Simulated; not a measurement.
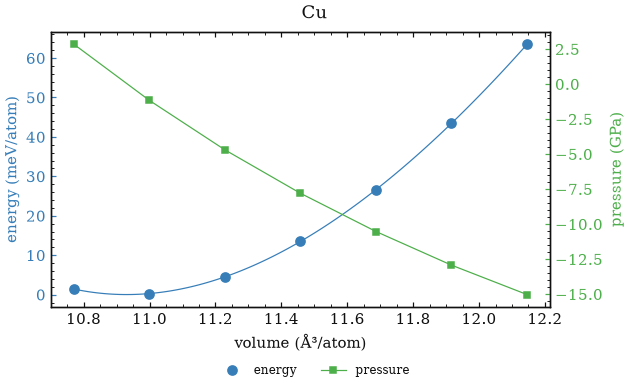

The picture above shows the energy and pressure against volume for Cu, space group I4/mmm (No. 139).

Structure:
```cif
data_structure
_symmetry_space_group_name_H-M 'P 1'
_symmetry_Int_Tables_number 1
_cell_length_a 2.4611
_cell_length_b 2.4611
_cell_length_c 2.4611
_cell_angle_alpha 108.218
_cell_angle_beta 108.218
_cell_angle_gamma 112.008
_cell_volume 11.46
loop_
_atom_site_label
_atom_site_type_symbol
_atom_site_fract_x
_atom_site_fract_y
_atom_site_fract_z
_atom_site_occupancy
Cu1 Cu 0.00000 0.00000 0.00000 1
```

Calculation: all-electron LAPW DFT, no spin polarisation; energies at scaled volumes of the given cell, shape and fractions fixed, counted from the fit's minimum, third-order Birch-Murnaghan fit. Level: LDA.

| setting | value |
| --- | --- |
| k mesh | 13×13×13 |
| occupations | Fermi–Dirac |
| smearing width | 0.05 eV |
| potentials | all electron LAPW, scalar relativistic |
| program settings | basis error eV/atom 0.001 |

Question: What equilibrium volume and bulk modulus follow from the curve?

Answer: A third-order Birch–Murnaghan fit gives V0 = 10.93 Å³/atom, B0 = 186 GPa and B′ = 5.1.

Question: How does the pressure vary with volume?

Answer: It falls from 2.84 GPa at volume 10.77 Å³/atom to −15.03 GPa at 12.15 Å³/atom, and changes sign near 10.93 Å³/atom.

Note: the atomic fractions, and in a volume scan the shape, are frozen while scaling, which makes layered, chain and framework solids too stiff.

A run of the LDA equation of state behind this took 83 s (wall time) on one thread of Arm Neoverse V1. The host was shared with other jobs. The program was a development build.
